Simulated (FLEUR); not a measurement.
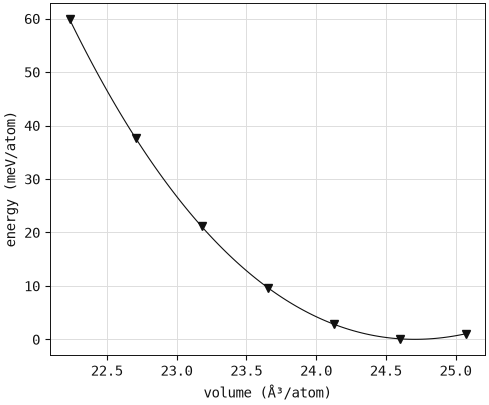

The figure shows the energy against volume for TbSe, space group Fm-3m (No. 225).

Cell as given: a = 4.060 Å, b = 4.060 Å, c = 4.060 Å, α = 60.00°, β = 60.00°, γ = 60.00°; 2 atoms.

Calculation (FLEUR MaX-R8.1 (later development tree)): all-electron LAPW DFT, collinear spins; energies at scaled volumes of the given cell, shape and fractions fixed, counted from the fit's minimum, third-order Birch-Murnaghan fit. Level: PBE, collinear spin.

k mesh 8×8×8; occupations Fermi–Dirac; smearing width 0.05 eV; potentials all electron; program settings basis FLAPW, kmax 4.38 1/bohr.

Give the values behind the plot as a table.

| volume (Å³/atom) | energy (meV/atom) |
| --- | --- |
| 22.23 | 59.87 |
| 22.71 | 37.70 |
| 23.18 | 21.12 |
| 23.65 | 9.70 |
| 24.13 | 2.86 |
| 24.60 | 0.11 |
| 25.07 | 1.02 |

Limits of the calculation: may lie on a higher state.
